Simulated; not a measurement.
# Calculations on Sn

## 1. Scan

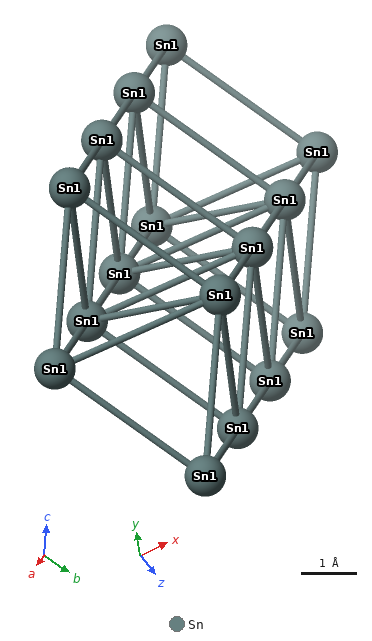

Energy scan for a crystal of Sn (Immm), in which the cell is strained in shear in the xz plane, with the atoms kept at their fractional coordinates. x, y and z are the Cartesian axes of the input. The picture shows the reference cell. Style: ball-and-stick. Shown: the cell of the calculation, repeated 3 × 1 × 1 with one cell outlined, slightly off an axis.

The calculation used DFT PBEsol, scalar-relativistic, plane waves, PAW. Set-up: plane-wave cutoff 420 eV; k-point mesh 20 × 20 × 20; occupations gaussian; smearing width 0.15 eV; no spin polarisation. Energies (free energies at the smearing named) are counted from the cell as listed in its source, which wasn't relaxed.

The input:
```yaml
crystal:
  lattice:
    - [-1.726539, 1.775547, 2.338342]
    - [1.726539, -1.775547, 2.338342]
    - [1.726539, 1.775547, -2.338342]
  atoms:
    - { symbol: Sn, position: [0.0, 0.0, 0.0] }
basis:
  ecutwfc: 420
kpoints:
  mp_grid: { grid: [20, 20, 20] }
hamiltonian:
  xc: pbesol
scf:
  occupations: { method: gaussian, width: 0.15 }
output:
  forces: true
  stress: true
  eigenvalues: true
```

Command:
```bash
dft run input.yaml --threads 1 --pin off --max-ram 2560MiB --backend cpu --events-out ev --progress --plain --runs-dir out
```

Question: Give the energy at each point (the strain: −0.1500, −0.1125, −0.0750, −0.0375, 0.0000, 0.0187, 0.0375, 0.0562, 0.0750, 0.0937, 0.1125, 0.1312, 0.1500).

Answer:
```
engineering shear strain  energy change (meV/atom)
                 −0.1500                      23.8
                 −0.1125                      12.6
                 −0.0750                       5.4
                 −0.0375                       1.3
                  0.0000                       0.0
                  0.0187                       0.3
                  0.0375                       1.3
                  0.0562                       3.0
                  0.0750                       5.4
                  0.0937                       8.5
                  0.1125                      12.6
                  0.1312                      17.7
                  0.1500                      23.8
```

Points that are alike by symmetry were computed once.

Of the computed points the lowest is at the strain 0.00, 0.0 meV/atom. At the ends of the scan the energy is 23.8 meV/atom (−0.15) and 23.8 meV/atom (0.15). The unrelaxed reference is under a pressure of −3.6 GPa. The distortion takes the space group from Immm to C2/m. At the strain −0.15 the cell of the drawing goes a 3.406 → 3.586 Å, b 3.406 → 3.231 Å, c 3.406 → 3.586 Å, α 119.1° → 119.2°, β 117.2° → 120.6°, γ 93.3° → 93.2°.

As a plot (hollow markers are points alike by symmetry):

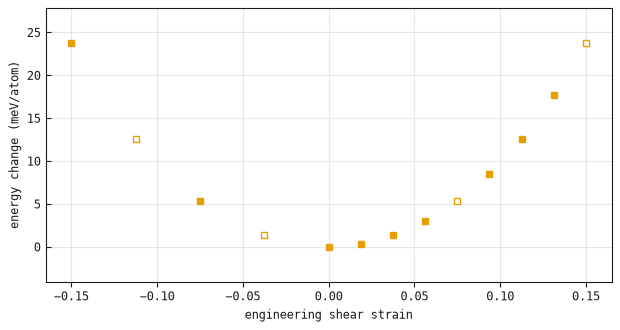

## 2. Scan

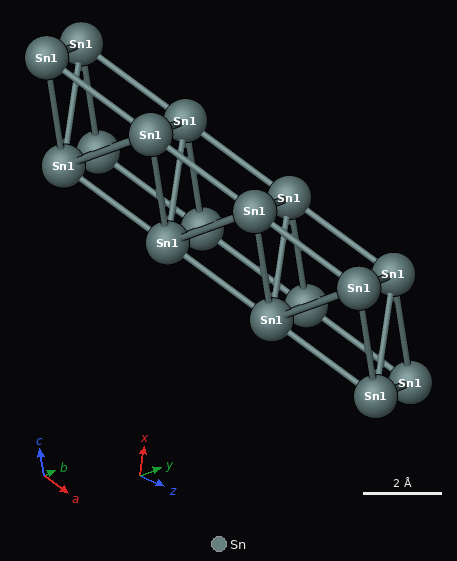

A scan of a crystal of Sn (Immm): the cell is strained equally along x and y and separately along z, with the atoms kept at their fractional coordinates. x, y and z are the Cartesian axes of the input. The picture shows the reference cell. A ball-and-stick model of the cell of the calculation, repeated 3 × 1 × 1 with one cell outlined, seen slightly off an axis.

Level of theory: DFT PBEsol, scalar-relativistic, plane waves, PAW. (plane-wave cutoff 420 eV; k-point mesh 20 × 20 × 20; occupations gaussian; smearing width 0.15 eV; no spin polarisation). Energies (free energies at the smearing named) are counted from the cell as listed in its source, which wasn't relaxed.

```xyz
1
Lattice="-1.7265 1.7755 2.3383 1.7265 -1.7755 2.3383 1.7265 1.7755 -2.3383" Properties=species:S:1:pos:R:3 pbc="T T T"
Sn    0.0000    0.0000    0.0000
```

What energies does the calculation give on a grid with rows −0.050, −0.025, 0.000, 0.025, 0.050 and columns −0.050, −0.025, 0.000, 0.025, 0.050 (strain along x and y; strain along z)?

Answer. Rows: strain along x and y; columns: strain along z; values in meV/atom.

```
        −0.050  −0.025  0.000  0.025  0.050
−0.050     2.7   −12.9  −22.0  −25.1  −22.8
−0.025   −24.3   −25.5  −21.8  −13.2   −0.6
 0.000   −24.1   −14.3    0.0   18.2   39.7
 0.025    −0.8    17.9   40.5   66.4   95.1
 0.050    40.7    66.8   96.3  128.4  162.9
```

In pairs of (strain along x and y; strain along z): the lowest computed point lies at (−0.025, −0.025) (−25.5 meV/atom), the highest at (0.050, 0.050) (162.9 meV/atom). The valley is tilted: raising the in-plane strain is made harder by raising the strain along z. Over the ranges scanned the energy rises more along the first axis, the in-plane strain. The pressure runs from −7.3 GPa at (0.050, 0.050) to 5.0 GPa at (−0.050, −0.050).

As a map, interpolated between the computed points (dots):

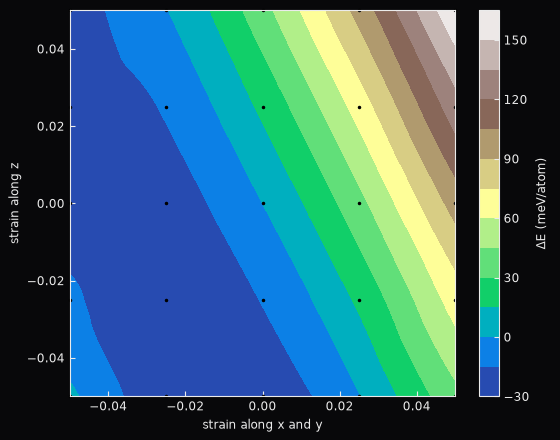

## 3. Energy map

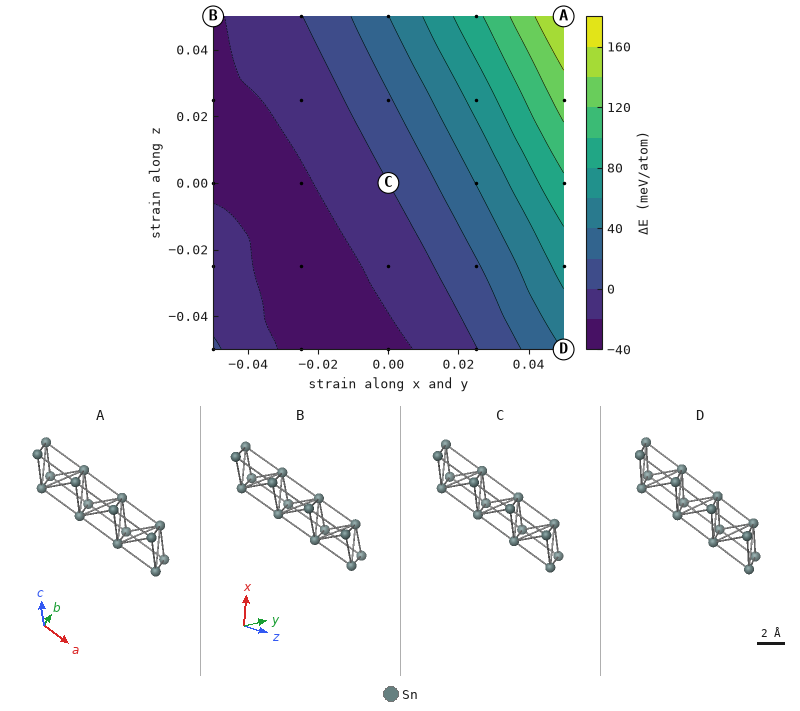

Energy scan for a crystal of Sn (Immm), in which the cell is strained equally along x and y and separately along z, with the atoms kept at their fractional coordinates. x, y and z are the Cartesian axes of the input. The map is interpolated between the computed points (dots). The lettered frames are marked on it. The picture is a ball-and-stick view of the cell of the calculation, repeated 3 × 1 × 1 with one cell outlined, seen slightly off an axis.

Theory: DFT PBEsol, scalar-relativistic, plane waves, PAW. (plane-wave cutoff 420 eV; k-point mesh 20 × 20 × 20; occupations gaussian; smearing width 0.15 eV; no spin polarisation). Energies (free energies at the smearing named) are counted from the cell as listed in its source, which wasn't relaxed.

**Describe the energy landscape.**

In pairs of (strain along x and y; strain along z): the lowest computed point lies at (−0.025, −0.025) (−25.5 meV/atom), the highest at (0.050, 0.050) (162.9 meV/atom). The valley is tilted: raising the in-plane strain is made harder by raising the strain along z. Over the ranges scanned the energy rises more along the first axis, the in-plane strain. The pressure runs from −7.3 GPa at (0.050, 0.050) to 5.0 GPa at (−0.050, −0.050). The frames lie at A (0.050, 0.050): 162.9 meV/atom, B (−0.050, 0.050): −22.8 meV/atom, C (0.000, 0.000): 0.0 meV/atom, D (0.050, −0.050): 40.7 meV/atom.

Cost: 33 of the runs behind this (PBEsol single point) took 19 to 50 s of wall time each (median 23 s), on one thread of Arm Neoverse V1 or Intel Xeon at 2.5 GHz (Skylake/Cascade Lake). The hosts were shared with other jobs. The program was a development build.
